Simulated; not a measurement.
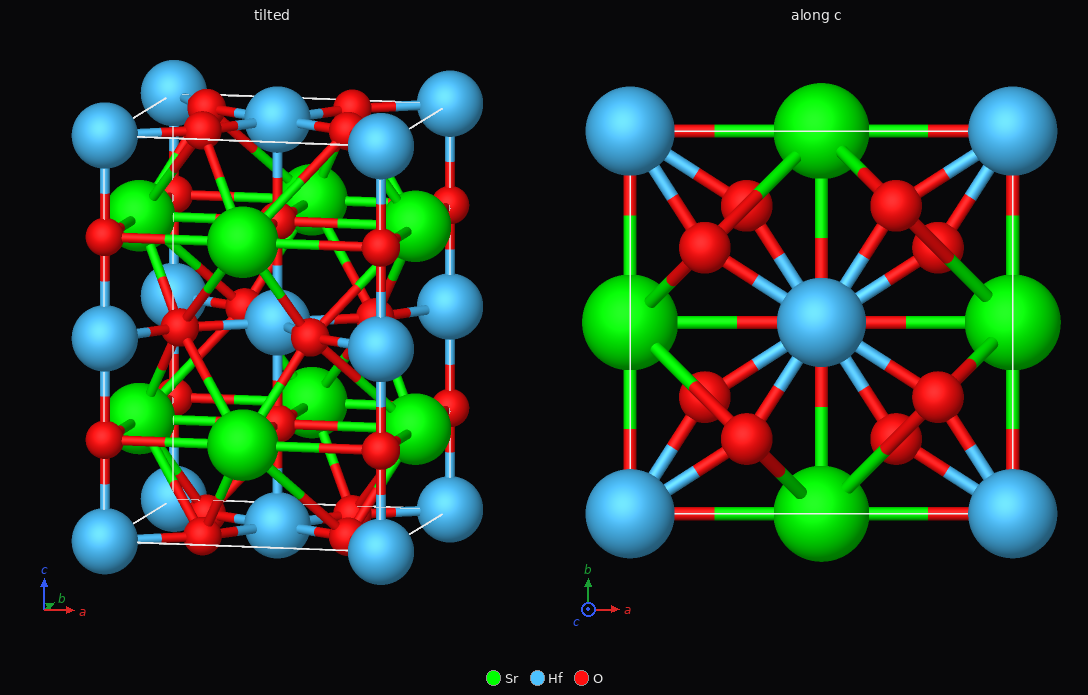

Ball-and-stick representation of a periodic structure, projected slightly off an axis and along the c axis. Thin lines show the conventional unit cell, with boundary atoms drawn in all their periodic places.

### What is the formula unit?

SrHfO3. The cell holds 4 Sr, 4 Hf, 12 O, counting shared atoms by their share.

### State the lattice type.

Body-centred tetragonal.

### What space-group symmetry does the structure have?

I4/mcm (No. 140), with Sr on 4b, Hf on 4c, O on 8h and O on 4a.

Starting structure: a structure listed in the Materials Project. Earlier steps of the study may have refined or changed the cell and positions. A calculation with the program used it as input.

Timing: the PBE phonon run behind this took 87 s of wall time on 8 threads of Arm Neoverse V2, with a peak memory of 1.9 GiB. The host was shared, and the program was a development build.
